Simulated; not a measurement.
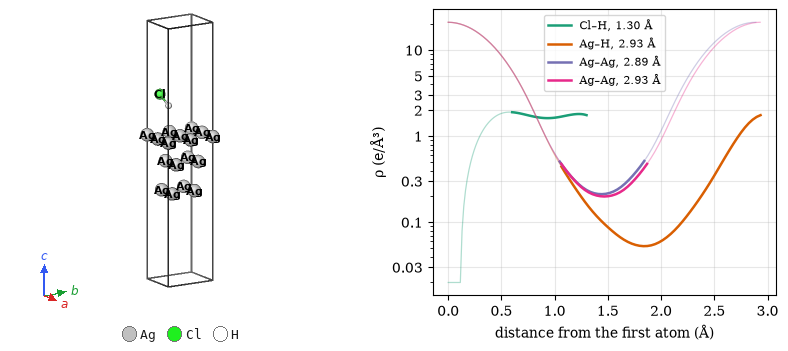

*Ag₁₂HCl (slab). Valence charge density (pseudo) along straight lines between neighbouring atoms. Thin, pale parts lie inside the atomic spheres. The structure is drawn too.*

Theory: DFT PBE, scalar-relativistic, plane waves, PAW.

Core electrons are frozen (PAW), and the valence fields are smoothed inside the atomic spheres.

Compare the contacts.

Answer. Cl–H (1.30 Å): ρ is about 1.9 e/Å³ halfway.
Ag–H (2.93 Å): ρ at the midpoint is about 0.1 e/Å³.
Ag–Ag (2.89 Å): ρ is about 0.21 e/Å³ halfway.
Ag–Ag (2.93 Å): ρ at the midpoint is about 0.2 e/Å³.

Run time: the PBE single point behind this took 21 s (wall time) on 4 threads of Intel Xeon Platinum 8175M (Skylake/Cascade Lake). Shared host; development build.
